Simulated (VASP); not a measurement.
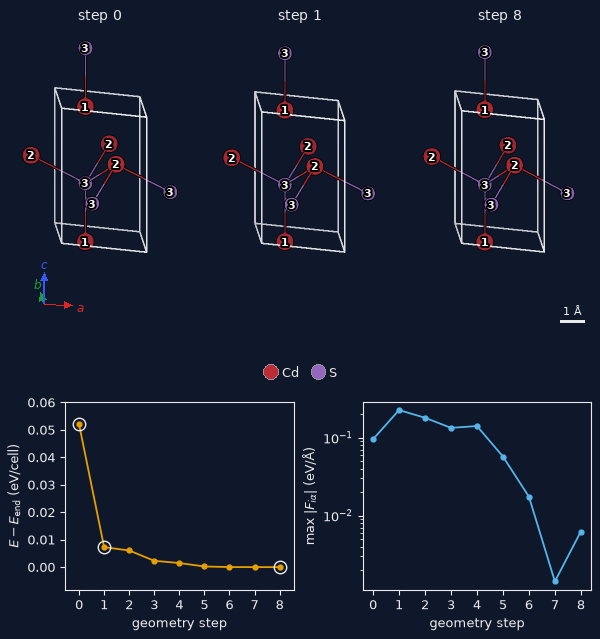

Frames of a relaxation of crystalline Cd2S (set up in P3m1), marked on the history of the run. The picture is a ball-and-stick view of the cell of the calculation, seen from a free direction.

The run lets cell and atoms move.

The calculation used Kohn-Sham DFT of a periodic cell, PBEsol, VASP PAW PBE potentials, recommended (VASP 6.6.1).

The input:
```
PREC = Accurate
ENCUT = 600
EDIFF = 1E-6
ISMEAR = 0
SIGMA = 0.02
LREAL = F
LASPH = T
NELM = 100
ALGO = Normal
ISIF = 3
LWAVE = F
LCHARG = F
GGA = PS
IBRION = 2
NSW = 60
EDIFFG = -0.01
```

Run as
```bash
cat potpaw_PBE.64/Cd/POTCAR potpaw_PBE.64/S/POTCAR > POTCAR
mpirun -np 1 vasp_std > vasp.out
```

> Describe the path.

Over 8 geometry steps the energy falls by 52.0 meV per cell of the calculation. The largest force component goes from 0.096 to 0.0062 eV/Å. Pressure: −2.91 GPa at the start and 0.01 GPa at the end. The largest move relative to the cell is that of Cd2, 0.023 Å along +c. Largest moves by element: Cd 0.023 Å, S 0.010 Å. The drawn cell changes as follows: a = b 3.963 → 3.856 Å (−2.7 %), c 5.809 → 5.699 Å (−1.9 %); the volume changes by −7.1 %. Some distances before and after: Cd2–S3 2.601 → 2.552 Å, Cd1–S3 2.515 → 2.470 Å. The space group stays P3m1 (No. 156). From step 0 to 1: volume −6.8 %, energy −44.7 meV per cell of the calculation. From step 1 to 8: Cd2 moves most (0.03 Å), volume −0.3 %, energy −7.3 meV per cell of the calculation.

```csv
step,"E − E(0), meV/atom","largest force component, eV/Å","pressure, GPa","volume, Å³/atom"
0,0.00,0.0958,-2.91,26.333
1,-14.91,0.2269,0.44,24.550
2,-15.32,0.1810,-0.09,24.781
3,-16.57,0.1341,-0.02,24.644
4,-16.84,0.1416,0.03,24.544
5,-17.26,0.0575,-0.04,24.517
6,-17.33,0.0175,-0.07,24.501
7,-17.34,0.0014,0.04,24.453
8,-17.34,0.0062,0.01,24.468
```

Limits of the set-up: without a dispersion correction the spacing of layers or molecules that only dispersion holds together is unreliable.

Time and hardware: the PBEsol cell relaxation behind this (3 atoms in its input) needed 2.9 min (wall time) on one MPI rank of Intel Xeon Platinum 8259CL (Skylake/Cascade Lake). The host was shared with other jobs, which can slow a run.
